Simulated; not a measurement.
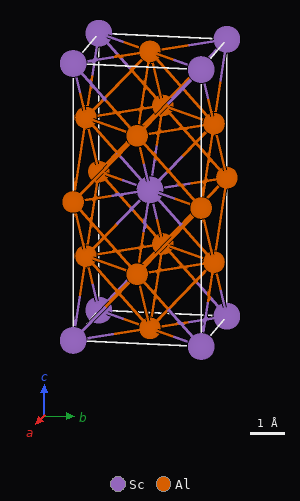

Lattice vibrations of a crystal of ScAl3 relaxed at 5 GPa, at the zone centre. Style: ball-and-stick. Shown: the conventional cell (2 times the calculation's cell), slightly off an axis. Lengths and directions refer to the drawn axes.

Level of theory: DFT PBEsol, scalar-relativistic, plane waves, PAW. (plane-wave cutoff 420 eV; k-point mesh 16 × 16 × 16; occupations fermi dirac; smearing width 0.15 eV; target pressure 5 GPa; no spin polarisation)

The frequencies depend somewhat on the k-mesh and the smearing.

> Give the spectrum at this point.

The calculation's cell holds 4 atoms, so there are 9 optical modes, in 6 levels. The optical modes span 2A₂u + 2E_u + B₁g + E_g. No level is unstable.

```csv
level,symmetry,frequency (cm⁻¹),activity
1,A₂u,167,infrared-active
2,E_u,236,infrared-active
3,B₁g,265,Raman-active
4,E_g,298,Raman-active
5,A₂u,332,infrared-active
6,E_u,348,infrared-active
```

In this calculation the crystal has no gap, so free carriers would screen its infrared response.

The displacement patterns (one member of each degenerate set):

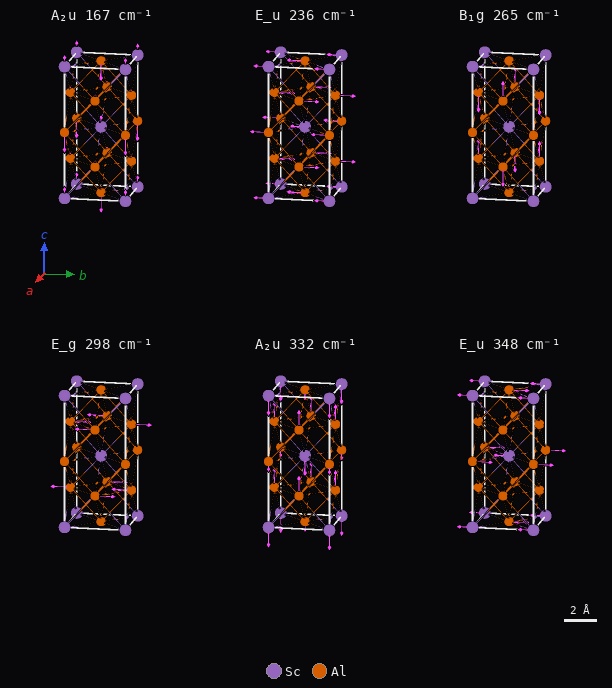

Timing: the PBEsol phonon run behind this took 7 min (wall time) on one thread of AMD EPYC 7R43 (Zen 3), with a peak memory of 2.2 GiB. Command: `dft run input.yaml --threads 1 --pin off --max-ram 3072MiB --backend cpu --events-out ev --progress --plain --runs-dir out`. The host was shared, so the time is rough. The program was a development build.
